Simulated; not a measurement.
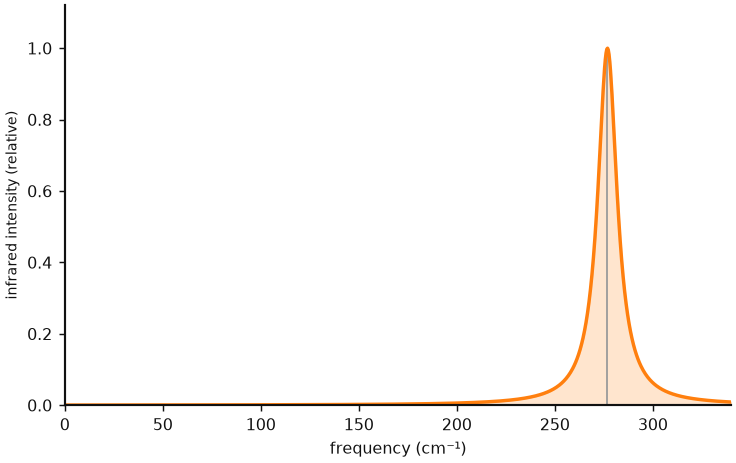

The plot gives the computed infrared spectrum of the zone-centre phonons. Lines are broadened by Lorentzians of 12 cm⁻¹ full width; the spectrum is scaled to its strongest line. These are zero-field (TO) frequencies; inactive modes don't show.

Computed with an electronic-structure code: perturbation theory at the zone centre of a relaxed insulator, optical modes (intensities summed over a level), dielectric tensors and Born charges, a negative frequency is imaginary, spin-unpolarised plane waves. Level: PBEsol.

For which of these solids was it computed?
A. AgCl, Cmcm (No. 63), 19.3 Å³/atom
B. ZnCdSe₂, P3m1 (No. 156), 25.2 Å³/atom
C. CeO₂, Fm-3m (No. 225), 13.1 Å³/atom

Answer. C, CeO₂: strongest line at 276.9, highest clear line at 276.9 cm⁻¹. The others give: ZnCdSe₂, strongest line at 183.6, highest clear line at 208.9 cm⁻¹; AgCl, strongest line at 139.2, highest clear line at 139.2 cm⁻¹.

For AgCl, limits of the calculation: response not fully shown to be converged on the k mesh.

For ZnCdSe₂, limits of the calculation: response not fully shown to be converged on the k mesh.

Timing: 3 timed runs behind this (PBEsol phonon) took 5.5 s to 4.5 min of wall time each, on 2 to 4 threads of AMD EPYC 9R45 (Zen 5) or Arm Neoverse V2. Launch command of the longest: `dft run input.yaml --threads 2 --pin off --max-ram 2211MiB --backend cpu --events-out ev --progress --plain --runs-dir out`. The hosts were shared, and the program was a development build.
